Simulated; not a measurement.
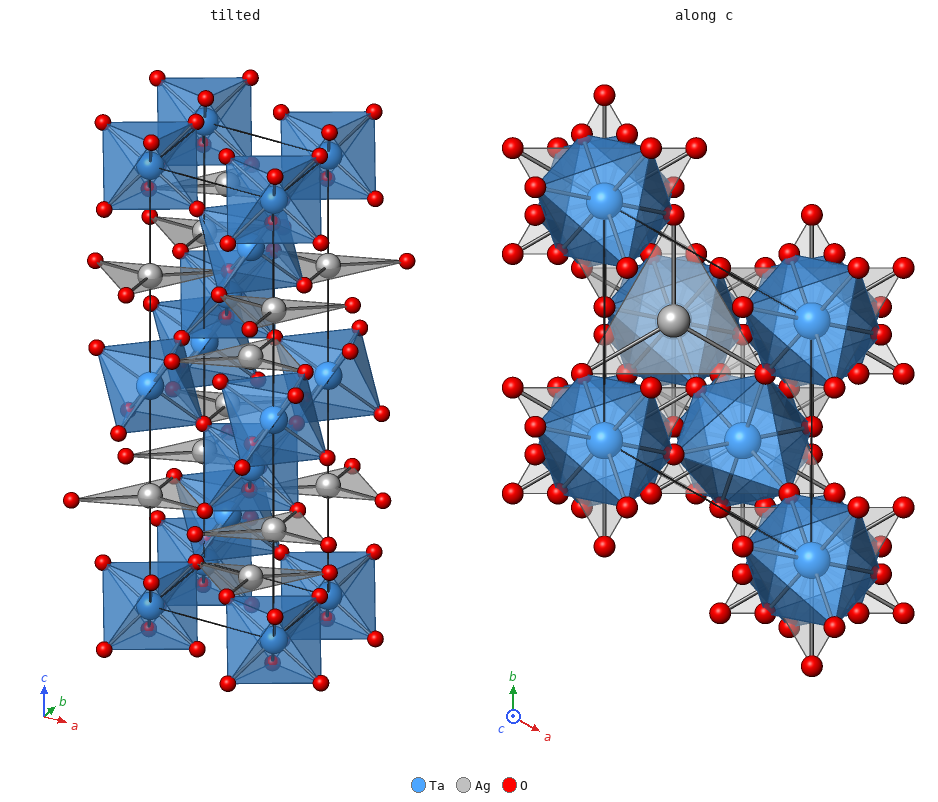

An orthographic polyhedral view of the structure, slightly off an axis and along the c axis. The outline marks the conventional unit cell. Some neighbours outside the box are added.

TaAgO₃, space group R-3c (No. 167), a = 5.522 Å, b = 5.522 Å, c = 13.761 Å, α = 90.00°, β = 90.00°, γ = 120.00°. Provenance: a structure listed in the Materials Project. Earlier steps of the study may have refined or changed the cell and positions. It went into a calculation with the program.

This one geometry was computed with an electronic-structure code (DFT, plane waves, PAW) at six levels of theory: PBE with spin-orbit coupling, LDA, PBE0, r2SCAN, HSE06 and PBE. It was relaxed beforehand with r2SCAN.

**Which level gives the highest pressure at this volume, and what does that say about its equilibrium volume?**

Highest: PBE with spin-orbit coupling (5.6 GPa) and PBE (5.9 GPa), which points to the largest equilibrium volume. Lowest, with the smallest volume: LDA (-7.0 GPa). Levels within 0.5 GPa of each other can't be told apart.

**How does the band gap change with the level of theory?**

LDA: a gap of 1.82 eV, indirect; PBE with spin-orbit coupling: a gap of 1.92 eV, indirect, though the smallest direct gap is only 8 meV larger; PBE: a gap of 1.97 eV, indirect; r2SCAN: a gap of 2.31 eV, indirect; HSE06: a gap of 3.41 eV, indirect; PBE0: a gap of 4.16 eV, indirect.

**Collect the results in a table.**

| level | cutoff (eV) | k-mesh of the run's cell | gap (eV) | pressure (GPa) |
| --- | --- | --- | --- | --- |
| PBE with spin-orbit coupling | 420 | 6×6×6 | 1.92 | 5.6 |
| LDA | 420 | 6×6×6 | 1.82 | -7.0 |
| PBE0 | 420 | 4×4×4 | 4.16 | -0.3 |
| r2SCAN | 500 | 6×6×6 | 2.31 | 0.0 |
| HSE06 | 420 | 4×4×4 | 3.41 | -0.2 |
| PBE | 420 | 6×6×6 | 1.97 | 5.9 |

Gaps are taken on the k-mesh, the band path or extra points of each run.

Cost: 6 timed runs behind this (inputs of 10 atoms) took 7 s to 1.9 min of wall time each (median 22 s), on 2 threads of AMD EPYC 7R13 (Zen 3), plus one NVIDIA H100 GPU for 3 of the runs. Of these: LDA single point, 7 s on 2 threads; PBE band structure, 11 s on 2 threads; r2SCAN single point, 13 s on 2 threads; PBE0 single point, 82 s on one NVIDIA H100 GPU, with 2 threads; HSE06 single point, 1.9 min on one NVIDIA H100 GPU, with 2 threads. Each time covers all that its run computed. The hosts were shared, so the times are rough. The program was a development build.
